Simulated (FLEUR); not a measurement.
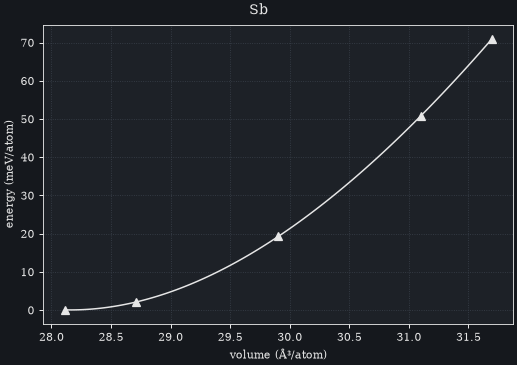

The plot gives the computed energy against volume for Sb, space group P2_1/m (No. 11).

Structure:
```yaml
crystal:
  lattice:
    - [3.12240, 0.00000, 0.00000]
    - [0.00000, 4.34752, 0.00000]
    - [-0.03891, 0.00000, 4.40585]
  atoms:
    - { symbol: Sb, position: [0.01139, 0.25000, 0.24117] }
    - { symbol: Sb, position: [0.98861, 0.75000, 0.75883] }
```

Method: all-electron LAPW DFT, no spin polarisation; energies at scaled volumes of the given cell, shape and fractions fixed, counted from the fit's minimum, third-order Birch-Murnaghan fit (FLEUR MaX-R8.1 (later development tree)). Level: LDA.

k mesh 9×6×6; occupations Fermi–Dirac; smearing width 0.05 eV; potentials all electron; program settings basis FLAPW, kmax 4.1 1/bohr.

**Give the fitted equation-of-state parameters.**

A third-order Birch–Murnaghan fit gives V0 = 28.16 Å³/atom, B0 = 63.7 GPa and B′ = 4.6.

Keep in mind: the fit and the printed pressures may not fully agree, or the minimum may lie near the end of the range; the atomic fractions, and in a volume scan the shape, are frozen while scaling, which makes layered, chain and framework solids too stiff.
